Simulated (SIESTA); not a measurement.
System: Rb, space group Im-3m (No. 229).

Starting cell:
```yaml
crystal:
  lattice:
    - [-2.80250, 2.80250, 2.80250]
    - [2.80250, -2.80250, 2.80250]
    - [2.80250, 2.80250, -2.80250]
  atoms:
    - { symbol: Rb, position: [0.00000, 0.00000, 0.00000] }
```

Computed with SIESTA 5.4.2: DFT in numerical atomic orbitals with pseudopotentials, no spin polarisation; energies at scaled volumes of the given cell, shape and fractions fixed, counted from the fit's minimum, third-order Birch-Murnaghan fit. Level: PBE.

- k mesh: 7×7×7
- occupations: Fermi–Dirac
- smearing width: 0.05 eV
- potentials: PseudoDojo 0.4 standard, converted to PSML, two zetas on semicore shells
- program settings: basis DZP, mesh cutoff 500 Ry

What does the calculation give for the energy and pressure against volume? The volume takes the values 82.76, 84.52, 86.28, 88.04, 89.80, 91.57, 93.33 Å³/atom.

A third-order Birch–Murnaghan fit gives V0 = 88.03 Å³/atom, B0 = 3.5 GPa and B′ = 3.6. The energy is 3.80 meV/atom at volume 82.76 Å³/atom and 3.20 meV/atom at 93.33 Å³/atom; the lowest computed point is at volume 88.04 Å³/atom (0.00 meV/atom), in a single well. The pressure falls from 0.24 GPa at volume 82.76 Å³/atom to −0.18 GPa at 93.33 Å³/atom, and changes sign near 88.0 Å³/atom.

| volume (Å³/atom) | energy (meV/atom) | pressure (GPa) |
| --- | --- | --- |
| 82.76 | 3.80 | 0.24 |
| 84.52 | 1.63 | 0.15 |
| 86.28 | 0.40 | 0.08 |
| 88.04 | 0.00 | 0.00 |
| 89.80 | 0.38 | −0.07 |
| 91.57 | 1.47 | −0.13 |
| 93.33 | 3.20 | −0.18 |

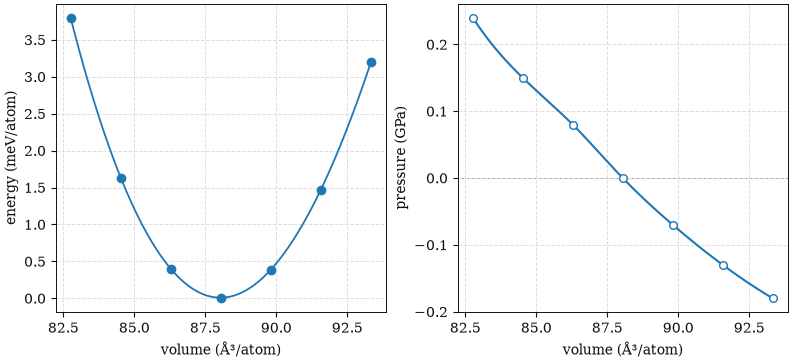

Note: mulliken charges mean little with such far-reaching orbitals.

Timing: a run of the PBE equation of state behind this took 3.1 min of wall time on one thread of Intel Xeon at 2.5 GHz (Skylake/Cascade Lake). The host was shared with other jobs.
